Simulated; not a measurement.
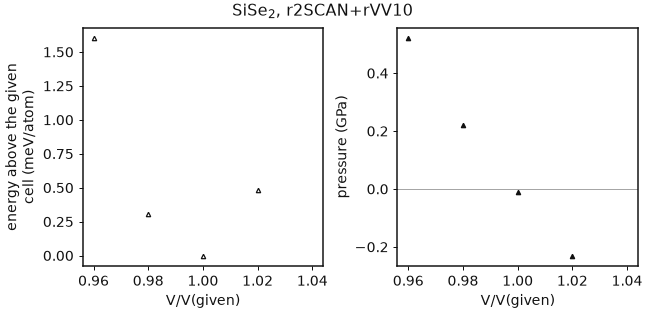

Plotted: energy above the given cell and pressure against V/V(given) for SiSe₂, space group Ibam (No. 72).

The given structure:
```xyz
6
Lattice="-2.9811 4.8304 2.9240 2.9811 -4.8304 2.9240 2.9811 4.8304 -2.9240" Properties=species:S:1:pos:R:3 pbc="T T T"
Si    0.0000    0.0000    1.4620
Si    0.0000    0.0000    4.3860
Se    4.6808    1.1967    0.0000
Se   -1.6997    3.6337    2.9240
Se    1.2814    1.1967    2.9240
Se    1.6997    3.6337    0.0000
```

Computed with an electronic-structure code: plane-wave density functional theory, PAW datasets, Gaussian smearing 0.05 eV: equation of state, the given zero-pressure cell scaled in volume with shape and atoms relaxed. Level: r2SCAN with rVV10, no spin polarisation. The state reached is without moments.

exact exchange fraction 0; fraction rule fixed; exchange screening 0 1/Å; wave cutoff 500 eV; k mesh 6×6×6.

V(given) is 28.07 Å³/atom.

The point at V/V(given) 1.04 is left out of the plot. What does the calculation give there?

```json
{"V/V(given)": "1.04", "energy above the given cell (meV/atom)": "1.64", "pressure (GPa)": "-0.40"}
```

Run times: 5 of the runs behind this (inputs of 6 atoms) took 38 to 51 s of wall time each (median 49 s), on 4 threads of Arm Neoverse V1. Launch command: `dft run input.yaml --threads 4 --pin off --max-ram 8192MiB --backend cpu --events-out ev --progress --plain --runs-dir out`. The hosts were shared with other jobs. The program was a development build.
